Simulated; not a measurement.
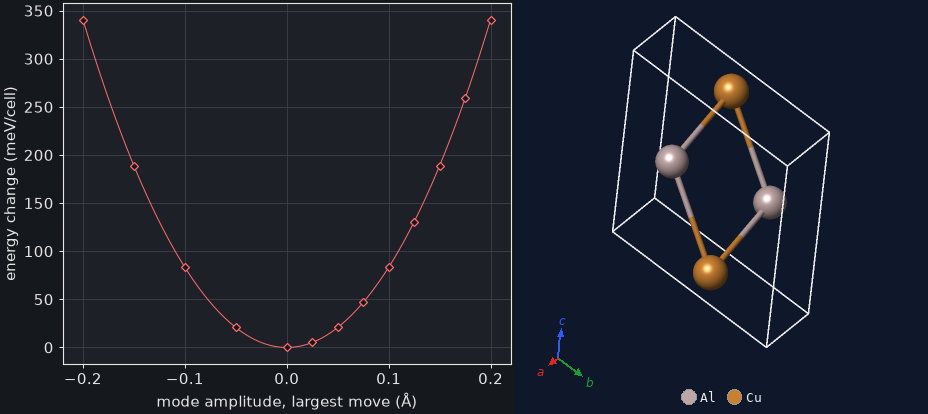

The picture above shows the energy change against mode amplitude for Al₂Cu, space group Fm-3m (No. 225). The cell is drawn beside the plot.

Structure:
```yaml
crystal:
  lattice:
    - [-2.02463, 2.02463, 2.86301]
    - [2.02463, -2.02463, 2.86301]
    - [2.02463, 2.02463, -2.86301]
  atoms:
    - { symbol: Al, position: [0.75000, 0.25000, 0.50000] }
    - { symbol: Al, position: [0.25000, 0.75000, 0.50000] }
    - { symbol: Cu, position: [0.50000, 0.50000, 0.00000] }
```

Displacement pattern for amplitude 1 (x, y, z for each atom, in the order of the cell):
| atom | x | y | z |
| --- | --- | --- | --- |
| Al1 | 1.00 | 0.00 | 0.00 |
| Al2 | −1.00 | 0.00 | 0.00 |
| Cu3 | 0.00 | 0.00 | 0.00 |

Computed with an electronic-structure code: a normal mode of the cell frozen into a crystal at growing amplitude, by plane-wave density functional theory with PAW datasets, free energies less that of the undisturbed cell, pressure positive in compression; scalar-relativistic. Level: PBEsol, no spin polarisation.

```csv
setting,value
wave cutoff,420 eV
k mesh,16×16×16
occupations,Gaussian
smearing width,0.15 eV
k shift,"(0, 0, 0) (mesh steps)"
start,relaxed
```

The points at mode amplitude −0.15, −0.05, 0.1 and 0.2 follow from computed ones by symmetry.

From this curve and the settings, what does the calculation give for the force along the mode and pressure at the same points?

The force along the mode falls from 3.52 eV/Å at mode amplitude −0.200 Å to −3.52 eV/Å at 0.200 Å, and changes sign near 0.000 Å. The pressure goes from 3.551 GPa at mode amplitude −0.200 Å to 3.551 GPa at 0.200 Å, not monotonically, with a low of 0.022 GPa at 0.000 Å.

```json
{"mode amplitude, largest move (Å)": "-0.200", "force along the mode (eV/Å)": "3.52", "pressure (GPa)": "3.551"}
{"mode amplitude, largest move (Å)": "-0.150", "force along the mode (eV/Å)": "2.56", "pressure (GPa)": "2.000"}
{"mode amplitude, largest move (Å)": "-0.100", "force along the mode (eV/Å)": "1.68", "pressure (GPa)": "0.898"}
{"mode amplitude, largest move (Å)": "-0.050", "force along the mode (eV/Å)": "0.83", "pressure (GPa)": "0.241"}
{"mode amplitude, largest move (Å)": "0.000", "force along the mode (eV/Å)": "0.00", "pressure (GPa)": "0.022"}
{"mode amplitude, largest move (Å)": "0.025", "force along the mode (eV/Å)": "-0.42", "pressure (GPa)": "0.077"}
{"mode amplitude, largest move (Å)": "0.050", "force along the mode (eV/Å)": "-0.83", "pressure (GPa)": "0.241"}
{"mode amplitude, largest move (Å)": "0.075", "force along the mode (eV/Å)": "-1.25", "pressure (GPa)": "0.514"}
{"mode amplitude, largest move (Å)": "0.100", "force along the mode (eV/Å)": "-1.68", "pressure (GPa)": "0.898"}
{"mode amplitude, largest move (Å)": "0.125", "force along the mode (eV/Å)": "-2.11", "pressure (GPa)": "1.392"}
{"mode amplitude, largest move (Å)": "0.150", "force along the mode (eV/Å)": "-2.56", "pressure (GPa)": "2.000"}
{"mode amplitude, largest move (Å)": "0.175", "force along the mode (eV/Å)": "-3.03", "pressure (GPa)": "2.720"}
{"mode amplitude, largest move (Å)": "0.200", "force along the mode (eV/Å)": "-3.52", "pressure (GPa)": "3.551"}
```

Run times: 9 of the runs behind this (PBEsol single point; inputs of 3 atoms) took 5.9 to 18 s of wall time each (median 18 s), on 1 to 2 threads of AMD EPYC 9R45 (Zen 5) or Arm Neoverse V2. Launch command of the longest: `dft run input.yaml --threads 2 --pin off --max-ram 5120MiB --backend cpu --events-out ev --progress --plain --runs-dir out`. The hosts were shared, so the times are rough. The program was a development build.
